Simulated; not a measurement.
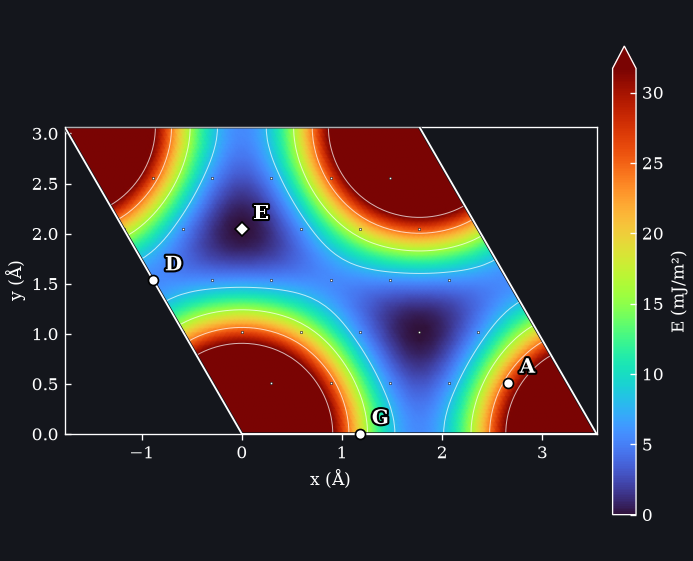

A bilayer of two PtS₂ sheets (1T type), the upper one turned by 180 degrees about the normal (6 atoms in the cell). 
- The upper layer of a bilayer is slid over the lower one; relaxed at each slide: nothing; the origin of the map has S4 above S3; the distance between the facing planes is held at 3.54 Å.
- Places are given modulo a cell vector. The map is drawn in real space over the plane of the slide.
- Grid: 6 × 6 points; 7 points were computed and 29 follow by symmetry.
- Energies: mJ/m², counted from the lowest grid point.
- At a held distance the lowest stacking need not be the one that binds best once the distance relaxes.
- Level of theory: DFT PBE+D3(BJ), scalar-relativistic, plane waves, PAW. Settings: cutoff 420 eV, k-mesh 9×9×1, gaussian smearing 0.05 eV, no spin polarisation.

In the figure: a smooth colour map with a few white contour lines, dots at the grid points, the outline of one cell of the plane, one colour for all values above the top of the scale, lettered points. Between grid points the surface is interpolated.

### Is G the lowest point of the computed grid?

No. G lies 19.0 mJ/m² above the lowest grid point, which is at (2/6, 4/6) of the cell vectors.

### What kind of point is each of A, D, E, G: minimum, saddle, maximum or slope?

A: on a slope; D: saddle point; E: minimum; G: on a slope. (In these two coordinates alone; a stationary point may lie a little off the grid point.)

### Rank the lettered points by energy, lowest first.

E (0.0 mJ/m²), D (5.5 mJ/m²), G (19.0 mJ/m²), A (26.0 mJ/m²).

PAW datasets: the set soft_1.

The run behind this (6 atoms in its input) needed 3.2 min of wall time on one thread of Arm Neoverse V2. Launch command: `dft run input.yaml --threads 1 --pin off --max-ram 3072MiB --backend cpu --events-out ev --progress --plain --runs-dir out`. The host was shared, so the time is rough. The program was a development build.
